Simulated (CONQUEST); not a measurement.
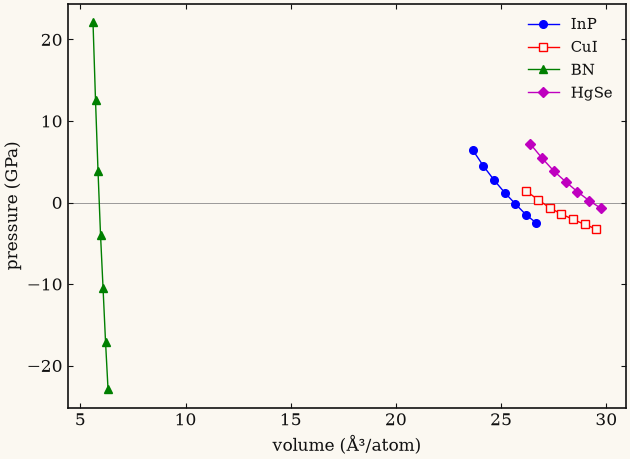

Plotted: pressure against volume, with one curve for each compound, for BN, CuI, HgSe and InP (all in space group F-43m (No. 216)).

Method: DFT in numerical atomic orbitals with pseudopotentials, no spin polarisation; energies at scaled volumes of the given cell, shape and fractions fixed, counted from the fit's minimum, third-order Birch-Murnaghan fit (CONQUEST 1.3). Level: PBEsol.

| setting | value |
| --- | --- |
| occupations | Fermi–Dirac |
| smearing width | 0.05 eV |
| potentials | PseudoDojo NC PBEsol |

Settings that differ: InP: k mesh 7×7×5; CuI: k mesh 6×6×5; BN: k mesh 10×10×7; HgSe: k mesh 6×6×5.

### Order the curves by fitted equilibrium volume, smallest first.

BN 5.899, InP 25.607, CuI 26.942, HgSe 29.332 Å³/atom.

### For InP: what does the pressure do across the range?

It falls from 6.42 GPa at volume 23.66 Å³/atom to −2.52 GPa at 26.68 Å³/atom, and changes sign near 25.61 Å³/atom.

Note: spin-orbit coupling left out, heavy elements (HgSe).

The computed values:

InP:
```
volume (Å³/atom)  pressure (GPa)
           23.66            6.42
           24.16            4.47
           24.66            2.76
           25.17            1.22
           25.67           -0.15
           26.17           -1.48
           26.68           -2.52
```

CuI:
```
volume (Å³/atom)  pressure (GPa)
           26.19            1.42
           26.75            0.36
           27.30           -0.63
           27.86           -1.41
           28.42           -2.06
           28.97           -2.69
           29.53           -3.26
```

BN:
```
volume (Å³/atom)  pressure (GPa)
          5.6017           22.15
          5.7209           12.58
          5.8401            3.88
          5.9593           -3.93
          6.0785          -10.44
          6.1977          -17.09
          6.3168          -22.92
```

HgSe:
```
volume (Å³/atom)  pressure (GPa)
           26.38            7.20
           26.94            5.45
           27.51            3.86
           28.07            2.55
           28.63            1.32
           29.19            0.22
           29.75           -0.72
```

Time and hardware: 4 timed runs behind this (PBEsol equation of state) took 5.3 to 21 min of wall time each, on one thread of various AMD EPYC and Intel Xeon processors. The hosts were shared, so the times are rough.
